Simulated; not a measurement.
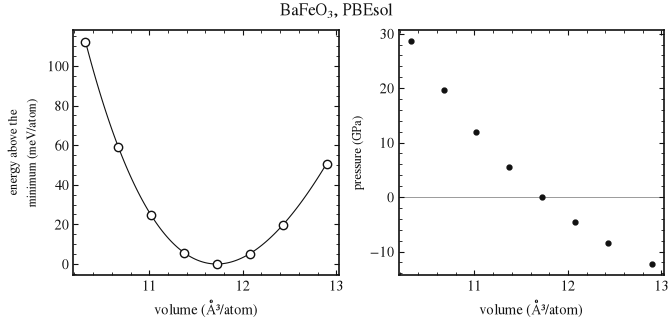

The plot gives the computed energy above the minimum and pressure against volume for BaFeO₃, space group Pm-3m (No. 221).

Cell as given: a = 3.885 Å, b = 3.885 Å, c = 3.885 Å, α = 90.00°, β = 90.00°, γ = 90.00°; 5 atoms.

How it was computed, with an electronic-structure code: third-order Birch-Murnaghan fit to density functional energies at scaled volumes of the given relaxed cell, shape and atoms relaxed at each volume (as far as symmetry leaves them free); energies count from the fitted minimum; plane waves with PAW datasets, Γ-centred k mesh. Level: PBEsol, collinear spin. The state reached is ferromagnetic.

- wave cutoff: 420 eV
- k mesh: 10×10×10
- occupations: Gaussian
- smearing width: 0.1 eV

The numbers behind the figure:

```csv
volume (Å³/atom),energy above the minimum (meV/atom),pressure (GPa)
10.317,112.3,28.60
10.669,59.3,19.66
11.021,24.6,11.98
11.373,5.6,5.45
11.724,-0.1,-0.03
12.076,5.2,-4.62
12.428,19.9,-8.38
12.897,50.6,-12.32
```

Keep in mind: another magnetic order may lie lower.

Time and hardware: 8 of the runs behind this (inputs of 5 atoms) needed 11 to 32 s of wall time each (median 18 s), on 2 threads of Intel Xeon Platinum 8259CL (Skylake/Cascade Lake) or Intel Xeon Platinum 8488C (Sapphire Rapids). The hosts were shared, and the program was a development build.
